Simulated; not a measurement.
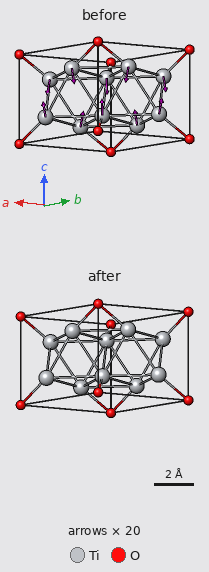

The structure of crystalline Ti6O (set up in P-31m) before (top) and after (bottom) a relaxation, at one scale. The purple arrows give the displacements (the part carried along by the change of the cell is left out), 20 times their true length.

The picture is a ball-and-stick view of the cell of the calculation, seen from a free direction.

Theory: DFT PBEsol, scalar-relativistic, plane waves, PAW. Set-up: plane-wave cutoff 420 eV; k-point mesh 12 × 12 × 8; occupations gaussian; smearing width 0.1 eV; no spin polarisation; cell and atoms relaxed; force threshold 0.005 eV/Å; at most 80 steps.

Q: Summarise the run.

A: The largest moves relative to the cell, 0.045 Å, are those of Ti atoms. O stays in place. Cell: a = b 5.130 → 5.052 Å (−1.5 %), c 4.740 → 4.690 Å (−1.0 %). Volume −4.0 %. Among the contacts that change: Ti–Ti 2.921 → 2.809 Å, Ti–Ti 2.925 → 2.828 Å, Ti–Ti 2.959 → 2.899 Å, Ti–Ti 2.925 → 2.972 Å. The space group stays P-31m (No. 162). Over 3 accepted moves (6 points after the start) the energy falls by 19.9 meV per atom. The largest force component goes from 0.39 to 0.00021 eV/Å. The pressure goes from −5.33 to −0.03 GPa. The line search rejected the trial steps at points 1, 4 of the run, counted from 0. The SCF was repeated once at an unchanged geometry on a basis and grid sized afresh for the cell, which shifted the energy by 0.4 meV per atom at most.

Cost: a run of the PBEsol cell relaxation behind this (7 atoms in its input) needed 8.2 min (wall time) on 2 threads of Intel Xeon at 2.5 GHz (Skylake/Cascade Lake), with a peak memory of 0.79 GiB. Command: `dft run input.yaml --threads 2 --pin off --max-ram 5120MiB --backend cpu --events-out ev --progress --plain --runs-dir out`. The host was shared with other jobs. The program was a development build.
